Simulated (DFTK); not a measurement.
```xyz
12
Lattice="5.0901 0.0000 0.0000 0.0000 5.0901 0.0000 0.0000 0.0000 5.0901" Properties=species:S:1:pos:R:3 pbc="T T T"
Zr    0.0000    0.0000    0.0000
Zr    2.5451    2.5451    0.0000
Zr    2.5451    0.0000    2.5451
Zr    0.0000    2.5451    2.5451
O     3.8176    1.2725    1.2725
O     1.2725    3.8176    1.2725
O     1.2725    1.2725    3.8176
O     3.8176    3.8176    3.8176
O     1.2725    1.2725    1.2725
O     3.8176    3.8176    1.2725
O     3.8176    1.2725    3.8176
O     1.2725    3.8176    3.8176
```

Space group Fm-3m; a cell that goes back to a database of computed crystals (as listed there, or changed since), not necessarily the ambient phase; computed pressure about 3 GPa in this cell.

Method: DFTK, Kohn-Sham DFT of a periodic cell, PBE, dojo.nc.sr.PBE.v0_4_1.standard.upf.

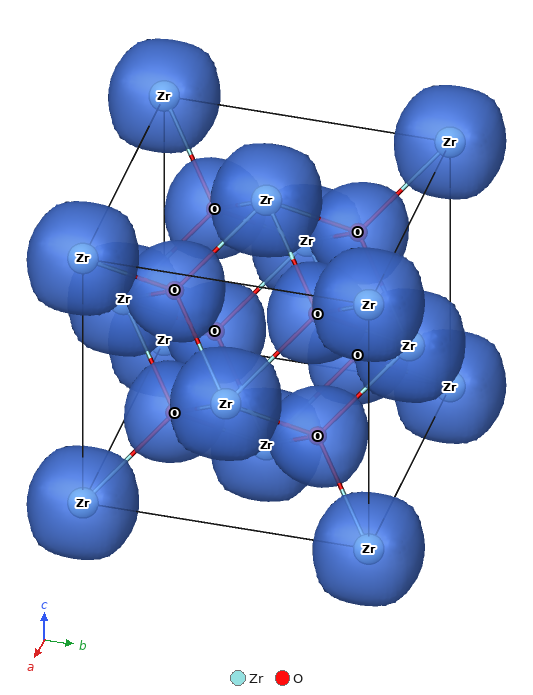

ZrO$_{2}$. Isosurface of the valence charge density (pseudo) at 0.6 e/Å³ (blue), seen at an oblique angle. Sticks mark near contacts.

The density is the valence pseudo-density of a pseudopotential calculation; it isn't the true density close to the nuclei.

What does this surface tell about the bonding?

Answer. At this value the density breaks into separate islands; it holds about 75 % of the electrons treated as valence. It bridges none of the near contacts. It is pinched off along the shortest Zr–O (2.20 Å) contacts. On the grid the lowest density along these lines, outside the cores, is 0.52 e/Å³ (Zr–O, 2.20 Å).

Metal or insulator at this level of theory?

Answer. It is gapped, with a Kohn–Sham gap of 3.4 eV on the k-point mesh (the band edges may lie off the mesh, which would make the gap smaller).

The PBE single point behind this (3 atoms in its input) took 2.1 min of wall time on one thread of AMD EPYC 9R14 (Zen 4). The command was `julia --threads=1 run.jl`. The host was shared, so the time is rough.
